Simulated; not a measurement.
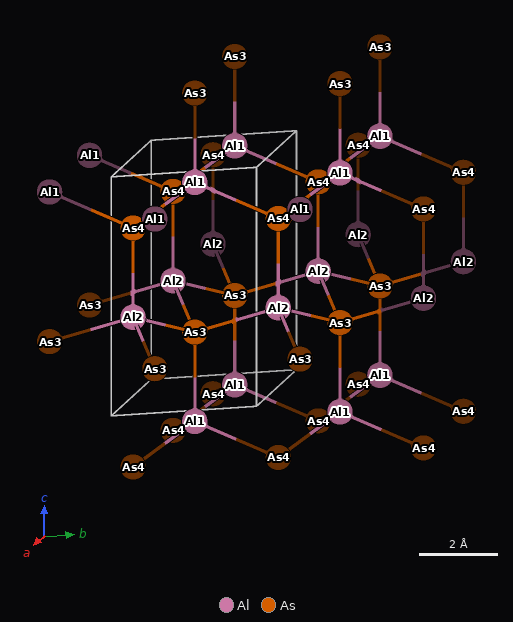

*The input geometry (ball-and-stick view of the cell of the calculation, repeated 2 × 2 × 1, seen slightly off an axis; neighbours outside the cell are drawn fainter; atoms are numbered from 1 in the order of the input).*

Near neighbours in the crystal (not all of them lie inside the picture): Al has 4 As at 2.38 Å; As has 4 Al at 2.38 Å.

## AlAs: single-point calculation

The run: single-point calculation of AlAs (P6₃mc, 4 atoms in the cell). Method and program: DFT, PBE, plane waves, PAW, no spin polarisation.

The structure derives from a Materials Project entry. Figures and captions count atoms from 1; the log counts them from 0 in places.

## Input file
```yaml
crystal:
  lattice:
    - [3.8736105721, 0.0, 0.0]
    - [-1.9368052861, 3.3546451598, 0.0]
    - [0.0, 0.0, 6.3797982368]
  atoms:
    - { symbol: Al, position: [0.3333333333, 0.6666666667, 0.0011183099] }
    - { symbol: Al, position: [0.6666666667, 0.3333333333, 0.5011183099] }
    - { symbol: As, position: [0.3333333333, 0.6666666667, 0.3748816901] }
    - { symbol: As, position: [0.6666666667, 0.3333333333, 0.8748816901] }
kpoints:
  mp_grid: { grid: [12, 12, 4], shift: [0.5, 0.5, 0.5] }
hamiltonian:
  xc: pbe
scf:
  occupations: { method: fixed }
output:
  forces: true
  eigenvalues: true
  stress: true
accuracy: high
```

Command:
```bash
dft run input.yaml --threads 1 --pin off --max-ram 3072MiB --backend cpu --events-out ev --progress --plain --runs-dir out
```

## What the program printed
```
Warning: crystal.symmetry: narrowed to the stabiliser of the k-point mesh — unitary ops 12 → 4; excluded 8 operations that carry a point of the 12×12×4 mesh (shift [0.5, 0.5, 0.5]) off the mesh (the run samples exactly the mesh kpoints.mp_grid names, as under crystal.symmetry.detect: false, and its converged state has the mesh's symmetry, not the crystal's; ε∞, the Born charges and the force constants of a linear response (`dielectric:` by the response, `phonons.method: dfpt`) are averaged over those of the crystal's operations that the state keeps within a tolerance, where `mesh_tensors`, `unaveraged_element` or `gamma_mean_max_change_ev_ang2` stands beside them; a row that `dielectric.field_direction` solves alone is averaged likewise, with nothing beside; a Γ-centred mesh of equal divisions is mapped onto itself by every operation and keeps the whole group, as does a half-shifted one under kpoints.further_shifts: images)
Engine: dft, aarch64-unknown-linux-gnu
Pseudopotentials: kind: paw
Pseudopotential: Al, paw, valence charge 3, recommended cutoff 420 eV (normal), Al.paw
Pseudopotential: As, paw, valence charge 15, recommended cutoff 420 eV (normal), As.paw
Functional definition: PBE
  parameter kappa = 0.804
  parameter beta = 0.06672455060314922
  exchange = pbe_x(kappa = kappa, mu = beta*pi^2/3)
  correlation = pbe_c(beta = beta)
Crystal: 4 atoms, lattice volume = 82.903 Å³
Basis set: ecut = 420 eV, 1665 PW (Γ), exchange–correlation on 60×60×100 points (8 copies of the dense FFT grid, shifted against one another)
Bands: 22, of which v1, the nominal top of the filled ones, is band 18 counted from 1 (17 counted from 0)
Symmetry: 4 space group operations
k-points: 84 of 576 (time reversal used)
Non-local potential: Al, projectors of the file, l = 0: 2, l = 1: 2, l = 2: 1
Non-local potential: As, projectors of the file, l = 0: 2, l = 1: 2, l = 2: 3, l = 3: 1
PAW form: soft (Blöchl's): semilocal exchange-correlation on the pseudo side does not see the compensation charge
PAW one-centre angular grid: Al, 110 points (default); XC on 64 Gauss nodes
PAW one-centre angular grid: As, 590 points (default); XC on 64 Gauss nodes
Initial density: superposition of atomic densities (neutral atoms: chi_scale 0, normalization atom), corrected by the library's trained network
Initial wavefunctions: pseudopotential atomic-orbital guess
Functional: x = pbe(κ = 0.804, μ = 0.2195149727645171), c = pbe(β = 0.06672455060314922)
SCF iter   1: F=—  HF=-10788.869425 eV  |F-HF|=—  |Δ(HF+E_count)|=         —  Δρ=1.11e-3  dr2=1.69e-3  ethr=1.77e-3  ⟨swp⟩=5.0  Hψ=7558  notcnv=0  defer=159
preconditioner: auto → Resta (q_TF=auto, 2.374 Å⁻¹)  ε∞=4.4  [insulator: Δε(μ)=1.807 eV  Ē_g=8.791 eV  n_scr=22 (ndim 8)  ℏωp=16.3 eV  f_vac=0.010  ε∞_Penn≈4.4]
SCF iter   2: F=—  HF=-10788.868648 eV  |F-HF|=—  |Δ(HF+E_count)|=   7.77e-4  Δρ=6.10e-4  dr2=4.90e-4  ethr=4.70e-6  ⟨swp⟩=2.1  Hψ=2838  notcnv=0  defer=168
SCF iter   3: F=—  HF=-10788.868700 eV  |F-HF|=—  |Δ(HF+E_count)|=   5.20e-5  Δρ=1.25e-4  dr2=1.34e-5  ethr=1.36e-6  ⟨swp⟩=2.0  Hψ=2688  notcnv=0  defer=168
SCF iter   4: F=—  HF=-10788.868697 eV  |F-HF|=—  |Δ(HF+E_count)|=   3.43e-6  Δρ=6.23e-5  dr2=5.06e-6  ethr=3.73e-8  ⟨swp⟩=2.0  Hψ=3360  notcnv=0  defer=20
SCF iter   5: F=—  HF=-10788.868698 eV  |F-HF|=—  |Δ(HF+E_count)|=   1.09e-6  Δρ=3.32e-5  dr2=1.52e-6  ethr=1.41e-8  ⟨swp⟩=2.8  Hψ=3479  notcnv=0  defer=18
iter 6 met the thresholds in force, and the SCF goes on for the forces or the stress (scf.convergence.dr2_threshold)
SCF iter   6: F=-10788.868698 eV  HF=-10788.868698 eV  |F-HF|=8.04e-9  |Δ(HF+E_count)|=   2.66e-7  Δρ=8.56e-6  dr2=8.99e-8  ethr=2.78e-10  ⟨swp⟩=5.8  Hψ=10169  notcnv=0
SCF iter   7: F=—  HF=-10788.868698 eV  |F-HF|=—  |Δ(HF+E_count)|=   4.08e-8  Δρ=1.64e-6  dr2=2.65e-9  ethr=2.50e-10  ⟨swp⟩=2.0  Hψ=3360  notcnv=0
SCF iter   8: F=—  HF=-10788.868698 eV  |F-HF|=—  |Δ(HF+E_count)|=  5.49e-10  Δρ=1.94e-7  dr2=4.05e-11  ethr=7.36e-12  ⟨swp⟩=2.0  Hψ=3360  notcnv=0
SCF iter   9: F=-10788.868698 eV  HF=-10788.868698 eV  |F-HF|=5.46e-12  |Δ(HF+E_count)|=  4.55e-11  Δρ=5.22e-8  dr2=1.89e-12  ethr=1.00e-12  ⟨swp⟩=4.0  Hψ=6714  notcnv=0
SCF 1 converged in 9 iterations: F = -10788.868698 eV  dr2 = 1.89e-12
  greatest PAW one-centre occupation: 0.999 electrons in one spin orbital (limit 2), on the As atom at site 2 (counted from 0), in its partial waves of l = 2
SCF converged after 9 iterations
Free energy (F): -10788.868698 eV
Harris-Foulkes:  -10788.868698 eV  (|F-HF|=5.46e-12)
Internal energy: -10788.868698 eV  (E = F + TS)
E sigma→0 (E₀):  -10788.868698 eV
Fermi energy:    7.451495 eV
--- Per-component energies (eV) ---
  E_band       = -499.494109
  E_kinetic    = 259.260213
  E_local      = -4090.037496  (includes V_loc(G=0)·N_el)
  E_nonlocal   = -1319.332311
  E_hartree    = 2207.666356
  E_xc         = -240.795785
  E_vxc        = -220.281337  (∫ρ·V_xc dr)
  E_paw        = -4606.176977  (= ΣΔE_a)
  E_vpaw       = 455.564177  (= ΣTr[D̂ρ^β])
  E_aug_tail   = 0.000010  (compensation charges beyond the density's cutoff)
  E_ewald      = -2999.452707
  E_smearing   = -0.000000  (= −TS)
  E_closure    = -0.000000  (closes the sum)
  Σ components = -10788.868698   (vs F -10788.868698, Δ=0.00e0)
--- Forces (eV/Å), atoms counted from 1 ---
  atom   1  Al    -0.00002378     0.00001373    -0.00018488
  atom   2  Al     0.00002378    -0.00001373    -0.00018488
  atom   3  As    -0.00003266     0.00001886     0.00018518
  atom   4  As     0.00003266    -0.00001886     0.00018518
  max |Σ_I F_I| component: 5.95e-7 eV/Å
--- Stress (GPa, compression-positive) ---
       10.977561       0.000529       0.000000
        0.000529      10.978172       0.000000
        0.000000       0.000000      11.022634
  P = ⅓ Tr σ = 10.9928 GPa (109.928 kbar)
--- Band table (eV; the first three rows and the last of 84) ---
  k-point 0: bands = ["-26.9846", "-26.9842", "-26.9813", "-26.9813", "-26.9807", "-26.9806", "-26.9682", "-26.9682", "-26.9673", "-26.9673", "-4.9177", "-3.4443", "1.6218", "6.0504", "6.3647", "6.6775", "7.2518", "7.4047", "10.0984", "10.9341", "11.5751", "11.8166"]
  k-point 1: bands = ["-26.9845", "-26.9843", "-26.9812", "-26.9811", "-26.9809", "-26.9808", "-26.9679", "-26.9679", "-26.9676", "-26.9675", "-4.5865", "-4.0048", "2.8867", "4.7875", "6.3424", "6.6266", "6.8383", "7.0523", "10.4933", "11.1998", "11.6973", "12.1354"]
  k-point 2: bands = ["-26.9844", "-26.9841", "-26.9814", "-26.9811", "-26.9807", "-26.9804", "-26.9682", "-26.9680", "-26.9674", "-26.9671", "-4.7503", "-3.3186", "1.7614", "5.0757", "5.7854", "6.1279", "7.0073", "7.2015", "10.4880", "11.1667", "11.8225", "12.2538"]
  k-point 83: bands = ["-26.9839", "-26.9837", "-26.9812", "-26.9808", "-26.9801", "-26.9797", "-26.9682", "-26.9680", "-26.9669", "-26.9665", "-3.2491", "-2.9613", "1.5055", "1.8671", "4.9334", "5.4216", "5.9132", "5.9600", "9.2728", "9.6740", "10.8603", "11.2403"]
```

## Key numbers

```csv
quantity,value
outcome,converged
space group (tolerance 0.01 Å),P6₃mc (186)
electrons treated,36
free energy,−10788.8687 eV
Fermi energy,7.451 eV
gap on the k-point mesh,1.82 eV
pressure,10.99 GPa
largest force (length of the vector),under 0.001 eV/Å
hardware,"1 thread of Arm Neoverse V1, 24 GiB of memory available, shared host"
wall time,18 s
peak memory,0.38 GiB
```

## Remarks

Settings chosen away from the usual ones: accuracy set to high; kpoints.mp_grid.shift set to [0.5, 0.5, 0.5]; basis.ecutwfc removed. The program warns: the k-point mesh lowers the symmetry that the run can use. The cell is under a pressure of 11.0 GPa at this level, so it is not at its equilibrium volume.
